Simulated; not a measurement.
A point defect in SnO2. A set of calculations on one system.

Supercell: a = 8.14 Å, b = 8.14 Å, c = 11.31 Å, α = 69.67°, β = 69.67°, γ = 88.05°.

Method: DFT PBE, scalar-relativistic, plane waves, PAW.

Core electrons are frozen (PAW), so the maps are meaningful between the atoms, not at the nuclei.

## 1. The defect

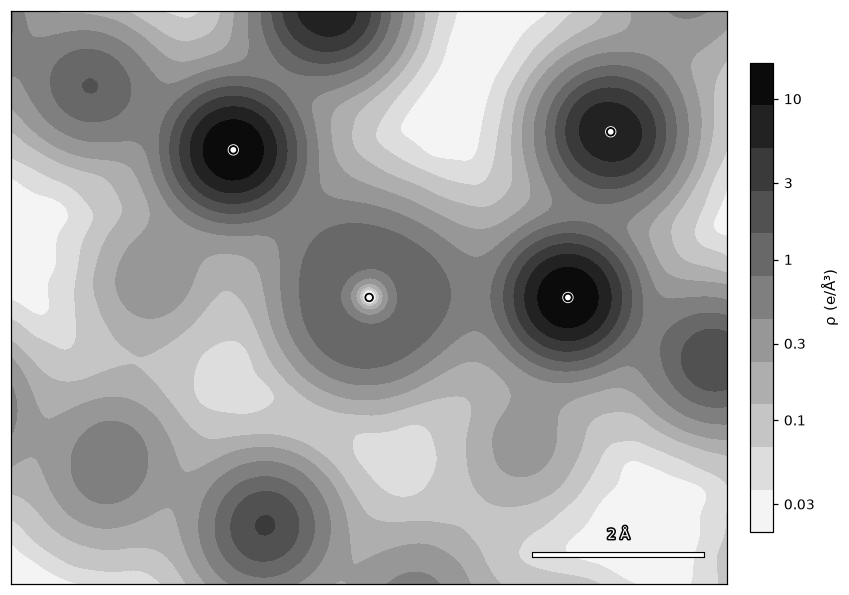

A point defect in SnO2, in a 48-site supercell (relaxed): valence pseudo-density, on a plane through the defect site (centre) and two of its neighbours; periodic copies of the defect may show near the edges. Circles mark nuclei.

Host space group I4_1/amd; k mesh 2×2×1, Gaussian smearing of 0.05 eV; spin-polarised. The host cell comes from a database of computed structures, not from a measurement. Periodic copies of the defect are only 8.1 Å apart, so its states may overlap. The defect started at one place with small seeded moments; other sites and spin states weren't tried.

Which defect is it: S on an oxygen site, interstitial H or an oxygen vacancy?

Answer. S on an oxygen site: the site holds an atom whose density differs from that of its host twins. Counted by group, the number of valence electrons is unchanged (the map also holds the semicore shells that the PAW files keep).

## 2. States near the Fermi level

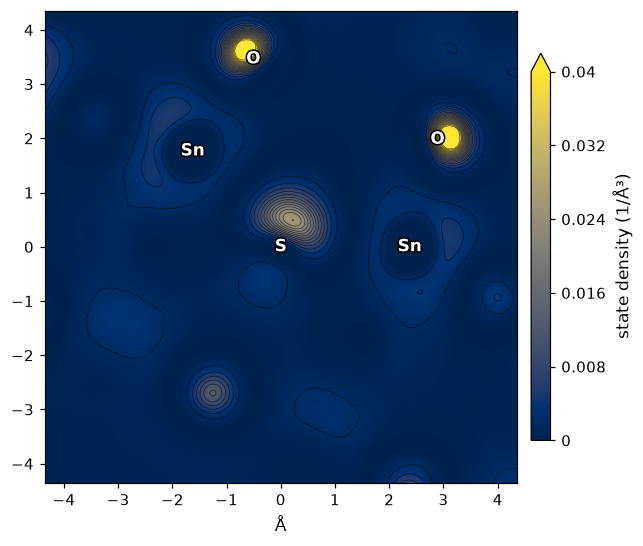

S on an oxygen site in SnO2 (48-site supercell, relaxed). Density of the Kohn–Sham states between +0.62 and +1.23 eV from the Fermi level (set midway between the highest filled and lowest empty level), scaled to one electron: a map on a plane through the defect site (centre) and two of its neighbours; periodic copies of the defect may show near the edges.

Describe this state.

Answer. The state is spread over much of the cell: about 10 % lies on the four atoms within 2.6 Å of the site, out of 48.
- Shares are sums over atomic cells sized by the Bader volumes.
- Projected on a minimal set of atomic orbitals, a measure other than the cells, its character is Sn 5s (60 %), O 2s (25 %) and O 2p (10 %).
- The window holds 0.5 one-electron states a cell.
- The perfect supercell's gap on this k mesh is 1.7 eV (semilocal functionals narrow gaps, and a coarse mesh can miss the band edges).

## 3. Changing the charge

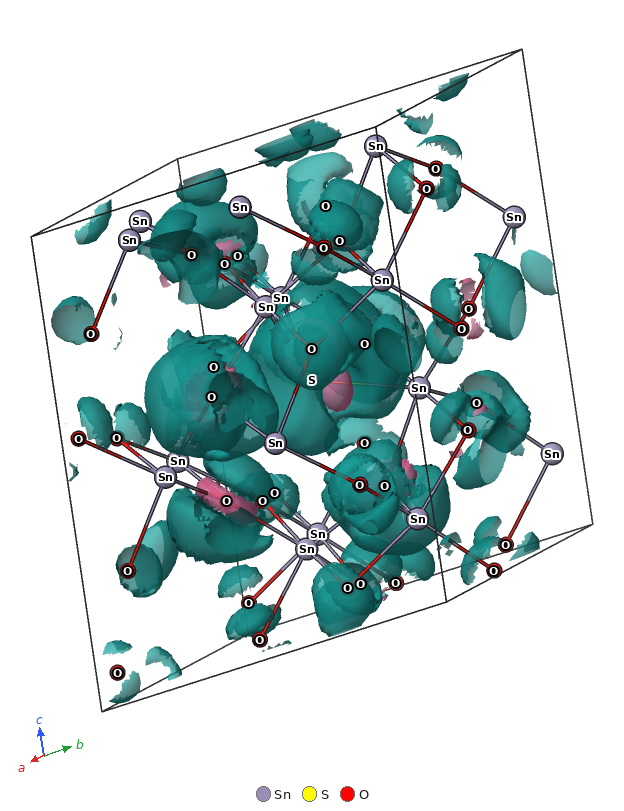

S on an oxygen site in SnO2 (48-site supercell, charge +1 at the neutral defect's positions). Change of density from the neutral defect, for each electron removed, positive where density is lost: teal surfaces at +0.003 and pink ones at −0.003 1/Å³, in the supercell (defect at the centre) seen slightly off an axis (the regions close to the nuclei are left out). Cores are masked to 0.9 Å (Sn), 0.7 Å (S) and 0.6 Å (O).

Host space group I4_1/amd; k mesh 2×2×1, Gaussian smearing of 0.05 eV; spin-polarised; the charge is compensated by a uniform background, with no correction for the cell's size. The S atom has relaxed 0.9 Å away from where it was put; distances are from its end position. The host cell comes from a database of computed structures, not from a measurement. Periodic copies of the defect are only 8.1 Å apart, so its states may overlap. The defect started at one place with small seeded moments; other sites and spin states weren't tried.

Where does the charge come from or go?

Answer. The map is the change of the whole density, so it holds the host's screening as well as the carrier: about 25 % of it stands above the even share that like atoms far from the site hold, and about 15 % lies on the four atoms within 2.6 Å of the site, out of 48. The largest shares are on the S atom at the site (10 %) and one O atom 2.8 Å from the site (under 10 %). Shares are sums over atomic cells sized by the Bader volumes. The moment goes from 0.0 to 1.0 μB. The moment changes by about one μB, so the electron removed is of one spin; this alone doesn't say whether it belongs to the defect or to a host band.

Cost: 5 timed runs behind this (inputs of 48 atoms) needed 5.4 s to 2.3 min of wall time each (median 2.2 min), on 4 threads of Intel Xeon Platinum 8488C (Sapphire Rapids). Launch command: `dft run input.yaml --threads 4 --pin off --max-ram 10240MiB --backend cpu --events-out ev --progress --plain --runs-dir out`. The machines were shared with other jobs. The program was a development build.
